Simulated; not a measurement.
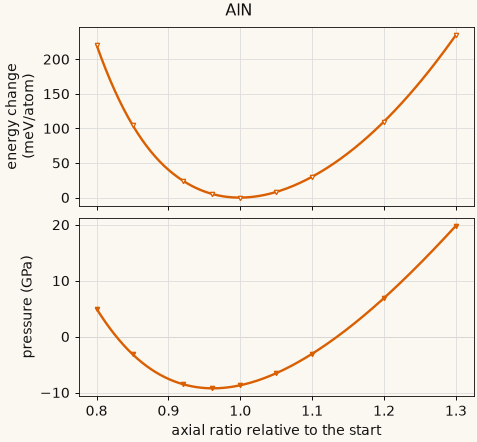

Plotted: energy change and pressure against relative axial ratio for AlN, space group P6_3/mmc (No. 194).

Cell as given: a = 3.312 Å, b = 3.312 Å, c = 4.188 Å, α = 90.00°, β = 90.00°, γ = 120.00°; 4 atoms.

Computed with an electronic-structure code: deformation of a crystal at fixed volume, lengths along the axis scaled against those across it, fractional coordinates fixed, by plane-wave density functional theory with PAW datasets, free energies less that of the undisturbed cell, pressure positive in compression; scalar-relativistic. Level: LDA, no spin polarisation.

- wave cutoff: 420 eV
- k mesh: 12×12×6
- occupations: Fermi–Dirac
- smearing width: 0.2 eV
- k shift: (0, 0, 0) (mesh steps)
- start: as given
- path: axial
- axis direction: (0, 0, 1) (Cartesian unit vector)

The numbers behind the figure:

```tsv
axial ratio relative to the start	energy change (meV/atom)	pressure (GPa)
0.80	221	5.0
0.85	105	-3.1
0.92	25	-8.5
0.96	5	-9.2
1.00	0	-8.7
1.05	8	-6.5
1.10	30	-3.1
1.20	110	6.9
1.30	235	19.8
```

Limits of the calculation: reference crystal is not relaxed; the atomic fractions, and in a volume scan the shape, are frozen while scaling, which makes layered, chain and framework solids too stiff.

Time and hardware: 9 of the runs behind this (LDA single point; inputs of 4 atoms) needed 3 to 4.2 s of wall time each (median 3.5 s), on one thread of Intel Xeon at 2.7 GHz. Launch command: `dft run input.yaml --threads 1 --pin off --max-ram 2560MiB --backend cpu --events-out ev --progress --plain --runs-dir out`. The hosts were shared with other jobs. The program was a development build.
